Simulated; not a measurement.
System: SnSe₂, space group P-3m1 (No. 164).

The given structure:
```yaml
crystal:
  lattice:
    - [3.81745, 0.00000, 0.00000]
    - [-1.90872, 3.30601, 0.00000]
    - [0.00000, 0.00000, 6.15468]
  atoms:
    - { symbol: Sn, position: [0.00000, 0.00000, 0.00000] }
    - { symbol: Se, position: [0.66667, 0.33333, 0.74217] }
    - { symbol: Se, position: [0.33333, 0.66667, 0.25783] }
```

Input of one of the runs behind the figure:
```
crystal:
  lattice:
    - [3.817448739, 0.0, 0.0]
    - [-1.9087243695, 3.3060075856, 0.0]
    - [0.0, 0.0, 6.1546758475]
  atoms:
    - { symbol: Sn, position: [0.0, 0.0, 0.0] }
    - { symbol: Se, position: [0.6666666667, 0.3333333333, 0.7421700594] }
    - { symbol: Se, position: [0.3333333333, 0.6666666667, 0.2578299406] }
basis:
  ecutwfc: 420
kpoints:
  mp_grid: { grid: [12, 12, 6] }
hamiltonian:
  xc: pbesol
scf:
  occupations: { method: gaussian, width: 0.02 }
output:
  forces: true
  stress: true
  eigenvalues: true
```

Launched with:
```bash
dft run input.yaml --threads 1 --pin off --max-ram 2560MiB --backend cpu --events-out ev --progress --plain --runs-dir out
```

Method: energy, stress and cell of a relaxed crystal along a series of strains, atoms and what the cell freedom names relaxed within the symmetry; plane waves with PAW datasets, Γ-centred k mesh; energies extrapolated to zero smearing. Level: PBEsol, no spin polarisation.

- wave cutoff: 420 eV
- k mesh: 12×12×6
- occupations: Gaussian
- smearing width: 0.02 eV
- strain kind: biaxial in the ab plane
- cell freedom: length and tilt of c free

What does the calculation give for the energy change and volume change against strain? The strain takes the values −6, −4, −2, 0, 2, 4, 6 %.

The energy rises on both sides of the starting structure, which is therefore the lowest of these points. The energy change is 82.11 meV/atom at strain −6 % and 48.51 meV/atom at 6 %; the lowest computed point is at strain 0 % (0.00 meV/atom), and no other minimum shows. The volume change goes from −6.48 % at strain −6 % to −0.46 % at 6 %, not monotonically, with a high of 1.10 % at 2 %.

```json
{"strain (%)": "-6", "energy change (meV/atom)": "82.11", "volume change (%)": "-6.48"}
{"strain (%)": "-4", "energy change (meV/atom)": "34.20", "volume change (%)": "-3.84"}
{"strain (%)": "-2", "energy change (meV/atom)": "8.02", "volume change (%)": "-1.67"}
{"strain (%)": "0", "energy change (meV/atom)": "0.00", "volume change (%)": "0.00"}
{"strain (%)": "2", "energy change (meV/atom)": "6.77", "volume change (%)": "1.10"}
{"strain (%)": "4", "energy change (meV/atom)": "24.78", "volume change (%)": "1.04"}
{"strain (%)": "6", "energy change (meV/atom)": "48.51", "volume change (%)": "-0.46"}
```

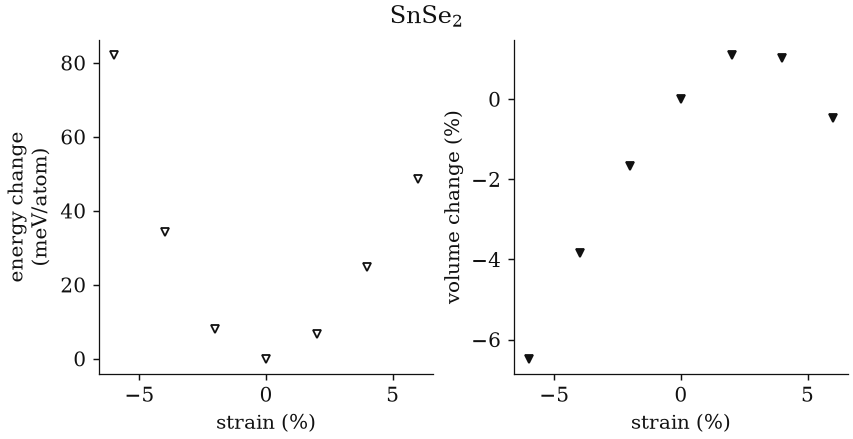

Note: a crossing between the sampled k points may be missed; narrow smearing for a metal.

Wall time of the runs with 3 atoms in the input: PBEsol single point, 11 s; PBEsol cell relaxation (6 runs), 72 s to 2.1 min each. They ran on one thread of Arm Neoverse V2. This isn't a like-for-like benchmark. The hosts were shared, and the program was a development build.
